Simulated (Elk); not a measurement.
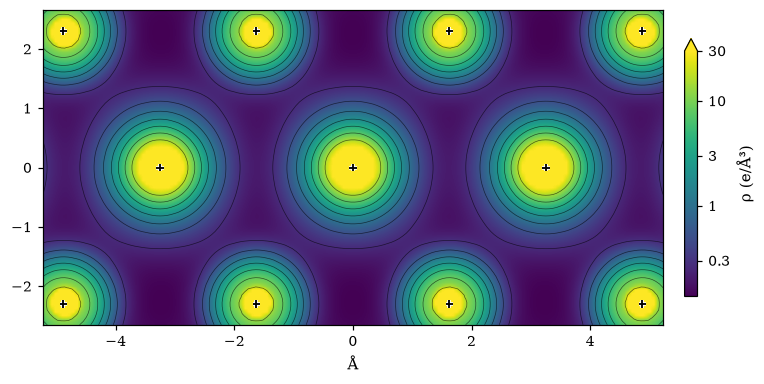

The total electron density on a plane through atoms (crosses mark nuclei in the plane).

These are results of Kohn-Sham DFT of a periodic cell, PBE, APW+lo converged in Elk, not measurements.

Candidates:
A. SnP, a = 3.84 Å, b = 3.84 Å, c = 6.07 Å, α = 90.00°, β = 90.00°, γ = 90.00°. Space group I4mm; a cell that goes back to a database of computed crystals (as listed there, or changed since), not necessarily the ambient phase.
B. TiAu, a = 3.25 Å, b = 3.25 Å, c = 3.25 Å, α = 90.00°, β = 90.00°, γ = 90.00°. Space group Pm-3m.
C. Ge, a = 5.66 Å, b = 5.66 Å, c = 5.66 Å, α = 90.00°, β = 90.00°, γ = 90.00°. Space group Fd-3m.

Question: Which system is this?

Answer: Candidate B: TiAu on the (110) plane of the conventional cell, which holds Au and Ti. Ti–Au (2.82 Å): ρ is about 0.27 e/Å³ halfway, with its minimum of 0.24 e/Å³ about 1.2 Å from Ti.

Time and hardware: 3 timed runs behind this (PBE single point; inputs of 2 atoms) took 33 s to 4.5 min of wall time each, on 4 threads of Arm Neoverse V1. Launch command: `OMP_NUM_THREADS=4 elk`. The hosts were shared, so the times are rough.
